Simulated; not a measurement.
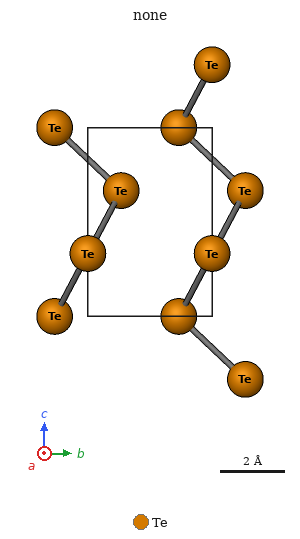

Solid Te (set up in P3_121), relaxed (cell and atoms) with several dispersion corrections. The picture shows the result with none. Style: ball-and-stick. Shown: the cell of the calculation, along the a axis.

Computed with an electronic-structure code: PBE, built-in PAW. Settings: plane-wave cutoff 420 eV; k-point mesh 7 × 7 × 5; occupations fermi-dirac; smearing width 0.05 eV; no spin polarisation; cell and atoms relaxed; force threshold 0.01 eV/Å.

```
dispersion correction  volume (Å³/atom)  a (Å)  c (Å)
                 none            35.145  4.522  5.954
               D3(BJ)            32.159  4.322  5.963
                   D4            32.087  4.317  5.964
           D3(BJ)-ATM                 ?      ?      ?
```

### Estimate the missing row from the others, and compare with the calculation.

With D3(BJ)-ATM the volume falls between D3(BJ) (32.159) and none (35.145). The calculation gives 32.357 Å³/atom (a = 4.336 Å, c = 5.962 Å). In order of volume: D4 < D3(BJ) < D3(BJ)-ATM < none; the spread is 9.5 %.

Whether another phase lies lower wasn't checked.

Time and hardware: 4 timed runs behind this (inputs of 3 atoms) took 15 to 17 s of wall time each, on 2 threads of Intel Xeon 6975P-C (Granite Rapids). Among them: PBE+D4 cell relaxation, 15 s; PBE+D3(BJ) cell relaxation, 16 s; PBE cell relaxation, 16 s. Each time covers all that its run computed. The hosts were shared, and the program was a development build.
